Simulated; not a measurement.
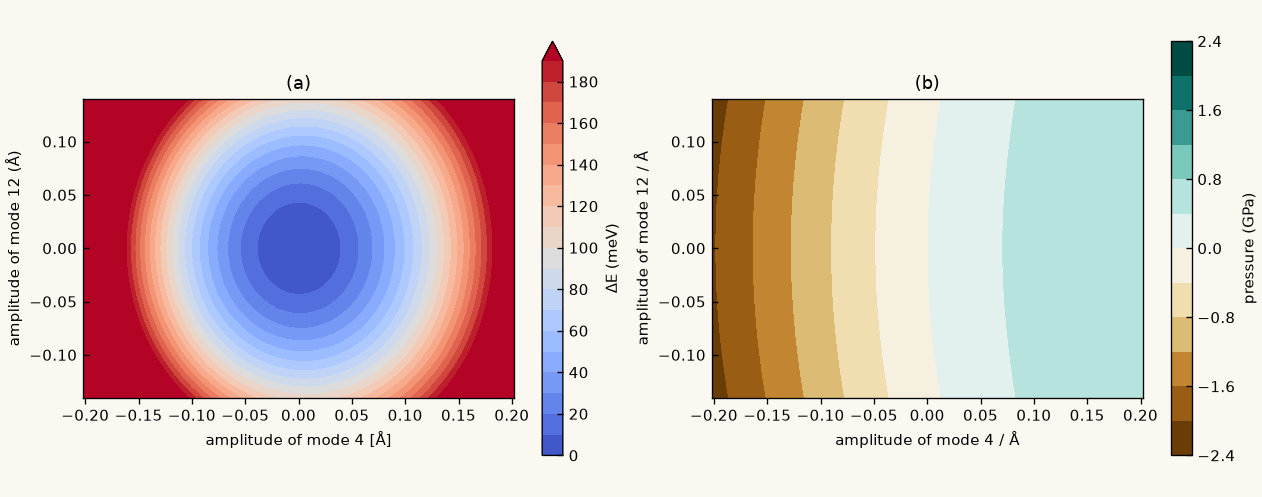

Nb₂O₅ (C2/m, No. 12; 7 atoms in the cell). The energy is mapped over two normal modes frozen in (zone-centre modes of the 7-atom cell of this scan). Coordinates scanned: (1) amplitude of mode 4 (122 cm⁻¹), largest displacement; (2) amplitude of mode 12 (294 cm⁻¹), largest displacement. Nothing is relaxed (the cell and all other modes fixed). The grid has 11 × 11 points; 66 points were computed and 55 follow by symmetry. Points are written as (first, second). All energies are given in meV per cell relative to the lowest grid point. All numbers below come from DFT PBE, scalar-relativistic, plane waves, PAW. Settings: cutoff 520 eV, k-mesh 8×8×8, gaussian smearing 0.05 eV, no spin polarisation.

Panel (a) is the energy and panel (b) the computed pressure on the same grid.

The picture shows filled contours, one colour for all values above the top of the scale. Between grid points the surface is interpolated.

How does the pressure vary over the map, and what is it at the lowest grid point?

Answer. It runs from −2.18 GPa at (−0.202 Å, −0.140 Å) to 0.57 GPa at (0.162 Å, −0.140 Å). At the lowest grid point, (0.000 Å, 0.000 Å), it is −0.01 GPa.

| second ↓, first → | −0.202 | −0.162 | −0.121 | −0.081 | −0.040 | 0.000 | 0.040 | 0.081 | 0.121 | 0.162 | 0.202 |
| --- | --- | --- | --- | --- | --- | --- | --- | --- | --- | --- | --- |
| 0.140 | −2.18 | −1.72 | −1.27 | −0.83 | −0.44 | −0.10 | 0.18 | 0.39 | 0.52 | 0.57 | 0.54 |
| 0.112 | −2.13 | −1.67 | −1.22 | −0.79 | −0.40 | −0.07 | 0.21 | 0.41 | 0.53 | 0.57 | 0.53 |
| 0.084 | −2.09 | −1.63 | −1.18 | −0.76 | −0.37 | −0.04 | 0.23 | 0.42 | 0.53 | 0.56 | 0.51 |
| 0.056 | −2.07 | −1.60 | −1.16 | −0.73 | −0.35 | −0.02 | 0.24 | 0.43 | 0.54 | 0.56 | 0.51 |
| 0.028 | −2.05 | −1.59 | −1.14 | −0.72 | −0.34 | −0.01 | 0.25 | 0.44 | 0.54 | 0.56 | 0.50 |
| 0.000 | −2.04 | −1.58 | −1.13 | −0.71 | −0.33 | −0.01 | 0.25 | 0.44 | 0.54 | 0.56 | 0.50 |
| −0.028 | −2.05 | −1.59 | −1.14 | −0.72 | −0.34 | −0.01 | 0.25 | 0.44 | 0.54 | 0.56 | 0.50 |
| −0.056 | −2.07 | −1.60 | −1.16 | −0.73 | −0.35 | −0.02 | 0.24 | 0.43 | 0.54 | 0.56 | 0.51 |
| −0.084 | −2.09 | −1.63 | −1.18 | −0.76 | −0.37 | −0.04 | 0.23 | 0.42 | 0.53 | 0.56 | 0.51 |
| −0.112 | −2.13 | −1.67 | −1.22 | −0.79 | −0.40 | −0.07 | 0.21 | 0.41 | 0.53 | 0.57 | 0.53 |
| −0.140 | −2.18 | −1.72 | −1.27 | −0.83 | −0.44 | −0.10 | 0.18 | 0.39 | 0.52 | 0.57 | 0.54 |

PAW datasets: the set soft_1.

Timing: the run behind this (7 atoms in its input) took 17 min of wall time on 4 threads of Arm Neoverse V2. Command: `dft run input.yaml --threads 4 --pin off --max-ram 8192MiB --backend cpu --events-out ev --progress --plain --runs-dir out`. The host was shared, and the program was a development build.
